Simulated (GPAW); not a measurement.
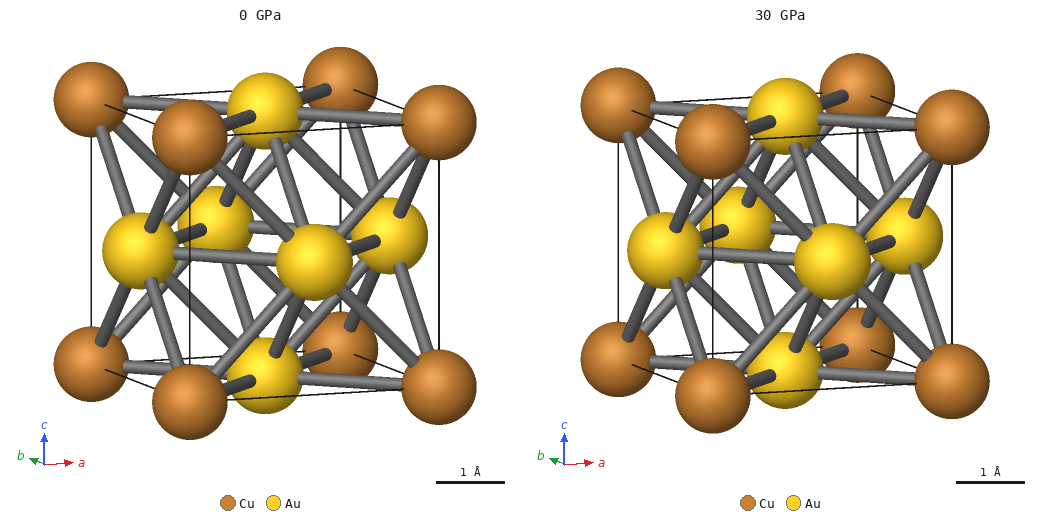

CuAu₃, Cu₃Au (L1₂) type, space group Pm-3m (No. 221), relaxed (cell and atoms) under a series of hydrostatic pressures; the conventional cell is drawn at the lowest and the highest, to one scale (sticks follow a distance rule). The start was a structure as deposited in the Crystallography Open Database.

Alike in all runs: GPAW 26.7.0; functional PBEsol; potentials PAW data sets generated in the run's folder for this functional; cutoff 600 eV; k mesh 7 × 7 × 7 on the run's cell of 4 atoms; occupations fermi-dirac, width 0.05 eV; no spin polarisation; no spin-orbit coupling.

```tsv
pressure (GPa)	volume (Å³/atom)	a (Å)
0.0	15.922	3.994
1.8	15.761	3.980
5.1	15.497	3.958
10.0	?	?
19.8	14.569	3.877
30.0	14.086	3.834
```

> Fit a third-order Birch-Murnaghan equation to the rows given and use it to fill in the volume that is left out.

The fit gives V0 = 15.92 Å³/atom, B0 = 173 GPa and B0′ = 5.7, which puts the volume at 10.0 GPa at 15.15 Å³/atom. The run gave volume 15.146 Å³/atom; a 3.928 Å.

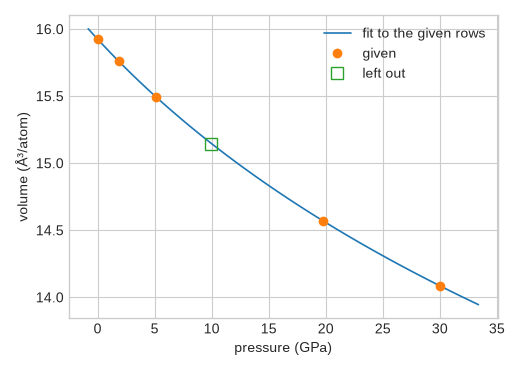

Volume against pressure, with the fit. The structure was kept in its own symmetry, so a change to another phase within this range wouldn't be seen.

Caveat: later steps reuse the first step's grids; spin-orbit coupling is left out, which matters for Au, if less for volumes and forces than for levels.

Timing: 6 timed runs behind this (PBEsol cell relaxation; inputs of 4 atoms) took 28 to 95 s of wall time each (median 70 s), on one thread of Intel Xeon Platinum 8488C (Sapphire Rapids). The hosts were shared with other jobs, which can slow a run.
